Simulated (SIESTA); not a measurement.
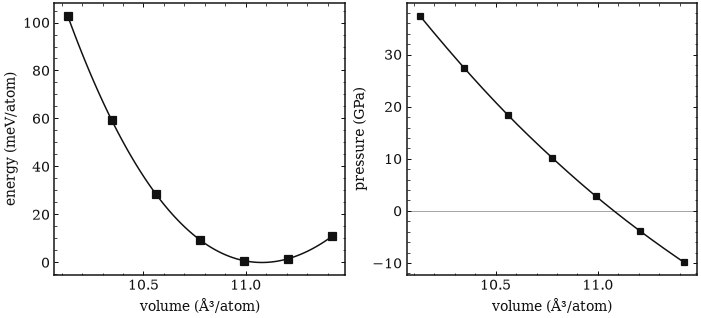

Computed with SIESTA 5.4.2: DFT in numerical atomic orbitals with pseudopotentials, no spin polarisation; energies at scaled volumes of the given cell, shape and fractions fixed, counted from the fit's minimum, third-order Birch-Murnaghan fit. Level: PBE.

| setting | value |
| --- | --- |
| k mesh | 10×10×9 |
| occupations | Fermi–Dirac |
| smearing width | 0.05 eV |
| potentials | PseudoDojo 0.4 standard, converted to PSML |
| program settings | basis DZP, mesh cutoff 800 Ry |

Cell as given: a = 2.938 Å, b = 2.938 Å, c = 2.883 Å, α = 90.00°, β = 90.00°, γ = 120.00°; 2 atoms.

Energy and pressure against volume for TaN, space group P-6m2 (No. 187).

A third-order Birch–Murnaghan fit gives V0 = 11.08 Å³/atom, B0 = 347 GPa and B′ = 4.2. The energy is 103 meV/atom at volume 10.13 Å³/atom and 11 meV/atom at 11.42 Å³/atom; the lowest computed point is at volume 10.99 Å³/atom (1 meV/atom), and no other minimum shows. The pressure falls from 37.45 GPa at volume 10.13 Å³/atom to −9.89 GPa at 11.42 Å³/atom, and changes sign near 11.08 Å³/atom.

Caveats: short basis over semicore shells; the atomic fractions, and in a volume scan the shape, are frozen while scaling, which makes layered, chain and framework solids too stiff.

Run time: the PBE equation of state behind this (2 atoms in its input) took 8.7 min (wall time) on one thread of Arm Neoverse V1. The host was shared with other jobs, which can slow a run.
